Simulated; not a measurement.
The calculation's input:

```
crystal:
  lattice:
    - [3.1840155185, 0.0, 0.0]
    - [-1.5920077592, 2.757438325, 0.0]
    - [0.0, 0.0, 28.3873198]
  atoms:
    - { symbol: Mo, position: [0.3333333333, 0.6666666667, 0.22816477] }
    - { symbol: Mo, position: [0.3333333333, 0.6666666667, 0.77183523] }
    - { symbol: Mo, position: [0.6666666667, 0.3333333333, 0.0] }
    - { symbol: S, position: [0.6666666667, 0.3333333333, 0.17349309] }
    - { symbol: S, position: [0.6666666667, 0.3333333333, 0.71718751] }
    - { symbol: S, position: [0.3333333333, 0.6666666667, 0.94533412] }
    - { symbol: S, position: [0.6666666667, 0.3333333333, 0.28281249] }
    - { symbol: S, position: [0.6666666667, 0.3333333333, 0.82650691] }
    - { symbol: S, position: [0.3333333333, 0.6666666667, 0.05466588] }
hamiltonian:
  xc: lda
  pseudopotentials: { kind: paw }
kpoints:
  mp_grid: { grid: [10, 10, 1] }
  band_path:
    path:
      - [[0.0, 0.0, 0.0], [0.5, 0.0, 0.0], [0.3333333333, 0.3333333333, 0.0], [0.0, 0.0, 0.0], [0.0, 0.0, 0.5], [0.5, 0.0, 0.5], [0.3333333333, 0.3333333333, 0.5], [0.0, 0.0, 0.5]]
      - [[0.5, 0.0, 0.5], [0.5, 0.0, 0.0]]
      - [[0.3333333333, 0.3333333333, 0.0], [0.3333333333, 0.3333333333, 0.5]]
    npoints: 10
scf:
  occupations: { method: fermi_dirac, width: 0.05 }
  n_extra_bands: 22
output:
  forces: true
  stress: true
  eigenvalues: true
  fatbands: true
  write_density: true
  write_potential: true
  elf: true
  volumetric_format: npy
```

Command:

```sh
dft run input.yaml --threads 4 --pin off --max-ram 11264MiB --backend cpu --events-out ev --progress --plain --runs-dir out
```

Below, planes, directions and counts refer to the conventional cell (a = 3.18 Å, b = 3.18 Å, c = 28.39 Å, α = 90.00°, β = 90.00°, γ = 120.00°).

Space group P-6m2; a cell that goes back to a database of computed crystals (as listed there, or changed since), not necessarily the ambient phase; not relaxed (largest force 0.4 eV/Å); computed pressure about −4 GPa in this cell.

Computed with Kohn-Sham DFT of a periodic cell, LDA, built-in PAW.

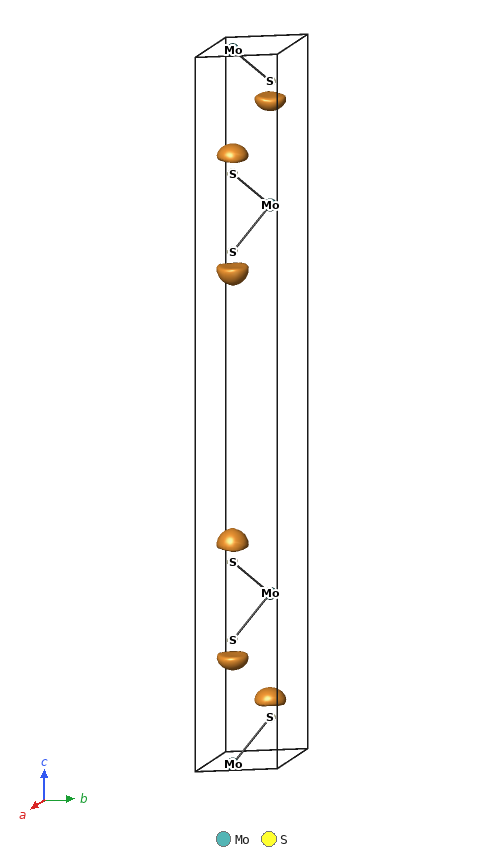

MoS2. Isosurface of the ELF at 0.9 (orange), seen slightly off an axis. Only the valence region is drawn (cores and ρ < 0.01 e/Å³ removed). Sticks mark near contacts.

In a PAW calculation such maps are meaningful between the atoms, not at the nuclei.

Identify the bonds, lone pairs and shells in this picture.

The surface consists of six lobes on S, pointing away from the bonds (lone pairs), counted in one cell of 9 atoms. Any copies at cell faces, edges or corners count once.

Values along some short contacts:
Mo–S (2.41 Å): the ELF peaks at about 0.85 in the valence shell of S, 0.8 Å from its nucleus, and is about 0.45 at the midpoint.

Metal or insulator at this level of theory?

It is gapped, with a Kohn–Sham gap of 1.3 eV on the k-point mesh, an upper bound to the gap of this method.

Cost: the LDA band structure behind this (9 atoms in its input) needed 42 s on 4 threads of Arm Neoverse V2, with a peak memory of 1.1 GiB. The host was shared, so the time is rough. The program was a development build.
